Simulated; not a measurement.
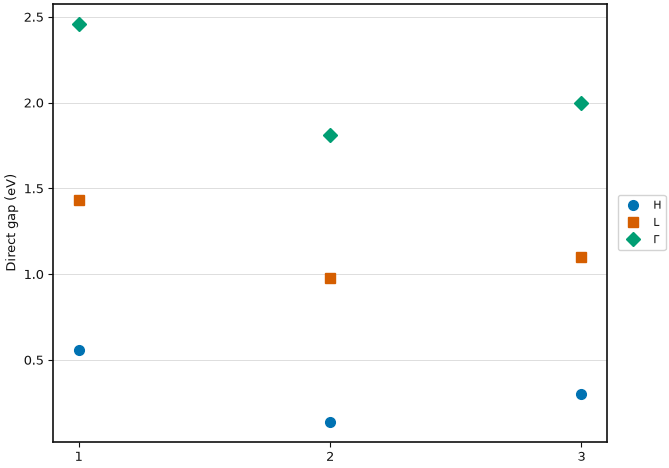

Direct gap at each named k point, by several methods on one cell of Te, space group C2, 3 atoms in the primitive cell, relaxed with r2SCAN+rVV10, then under −1.47 % uniaxial y strain; a = 4.47 Å, b = 4.42 Å, c = 5.95 Å, α = 90.00°, β = 90.00°, γ = 120.37°. All runs are without spin-orbit coupling and carry no moments. Points keep the names that they have in the unstrained cell. The names follow the standardised cell of this lattice; in reduced coordinates of the cell that was run, H is (0.333, 0.333, 0.5) and L is (0.5, 0, 0.5).

Question: Which column is which method? They are PBE, r2SCAN and HSE06.

Answer: 1 is HSE06; 2 is PBE; 3 is r2SCAN.

```csv
method,program,H (eV),L (eV),Γ (eV)
PBE,unnamed code,0.14,0.98,1.81
r2SCAN,unnamed code,0.30,1.10,2.00
HSE06,unnamed code,0.56,1.43,2.46
```

Question: Does HSE06 open these direct gaps by one amount over PBE?

Answer: The shifts are +0.42 eV at H, +0.45 eV at L and +0.65 eV at Γ, and at points that aren't plotted +0.57 eV (A), +0.94 eV (K) and +0.57 eV (M): over the named points that both runs hold, a spread of 0.52 eV on a mean of 0.60 eV, so one shift doesn't describe them.

Settings. PBE: built-in PAW set, 6×6×4 k mesh, 420 eV cutoff, Fermi-Dirac smearing of 0.02 eV. r2SCAN: built-in PAW set, 6×6×4 k mesh, 500 eV cutoff, Fermi-Dirac smearing of 0.02 eV. HSE06: built-in PAW set, 6×6×4 k mesh, 420 eV cutoff, Fermi-Dirac smearing of 0.02 eV.

The cell comes from a database of computed structures, and whether it is the stable form of this composition wasn't checked. Spin-orbit coupling is left out, which matters for Te. LDA, GGA and most meta-GGA functionals understate gaps. r2SCAN and HSE06: the PAW data sets were made with another functional. The names follow the standardised cell of this lattice; in reduced coordinates of the cell that was run, A is (0, 0, 0.5), K is (0.333, 0.333, 0) and M is (0.5, 0, 0).

Wall time of the runs with 3 atoms in the input: PBE single point, 4.1 s; r2SCAN single point, 11 s; HSE06 single point, 2.6 min. They ran on 4 threads of Arm Neoverse V1. Launch command: `dft run input.yaml --threads 4 --pin off --max-ram 5529MiB --backend cpu --events-out ev --progress --plain --runs-dir out`. The times give a sense of scale, and aren't a controlled comparison. The hosts were shared, and the program was a development build.
